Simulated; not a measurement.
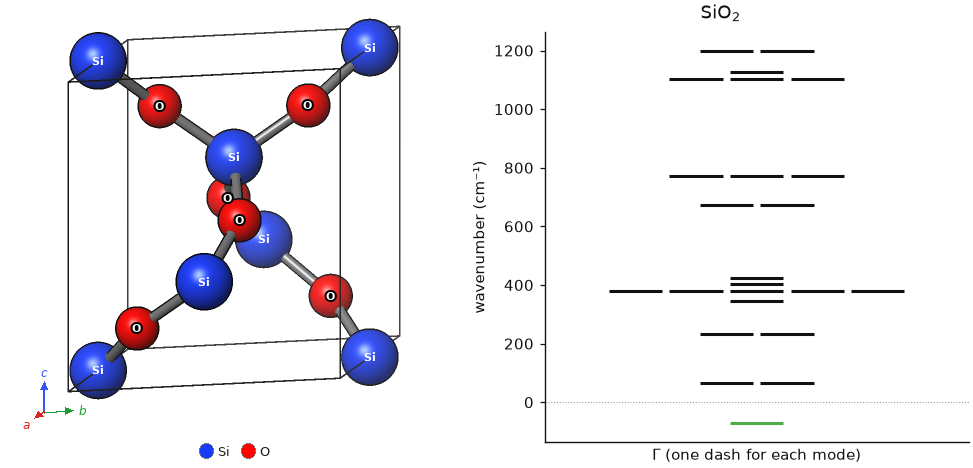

Plotted: zone-centre optical phonon frequencies (the three acoustic modes are left out) for SiO₂, space group P6_422 (No. 181). Imaginary frequencies are drawn as negative. The conventional cell is drawn beside the plot.

Structure:
```xyz
9
Lattice="5.0387 0.0000 0.0000 -2.5193 4.3636 0.0000 0.0000 0.0000 5.5249" Properties=species:S:1:pos:R:3 pbc="T T T"
Si   -1.2597    2.1818    1.8416
Si    1.2597    2.1818    3.6832
Si    2.5193    0.0000    0.0000
O     0.9488    3.4569    4.6040
O     2.5193    2.5501    2.7624
O     3.4681    0.9068    0.9208
O     1.5706    0.9068    4.6040
O     0.0000    1.8136    2.7624
O    -0.9488    3.4569    0.9208
```

Computed with an electronic-structure code: harmonic phonon frequencies at the zone centre with atoms at rest in the given cell, without the long-range term of polar modes, the three translations left out, imaginary frequencies are negative; plane waves with PAW datasets, Γ-centred k mesh. Level: LDA, no spin polarisation.

| setting | value |
| --- | --- |
| wave cutoff | 420 eV |
| k mesh | 6×6×4 |
| occupations | fixed |
| pressure | 0 GPa |
| phonon method | linear response |

> Are there unstable modes?

One mode is imaginary, the softest at 72.1i cm⁻¹, so the structure is dynamically unstable.

> Where does the highest mode lie?

The highest mode lies at 1199.5 cm⁻¹ (without the field of polar modes).

Cost: the LDA phonon run behind this needed 46 s of wall time on 4 threads of Intel Xeon Platinum 8375C (Ice Lake), with a peak memory of 1.5 GiB. The command was `dft run input.yaml --threads 4 --pin off --max-ram 12288MiB --backend cpu --events-out ev --progress --plain --runs-dir out`. The host was shared, and the program was a development build.
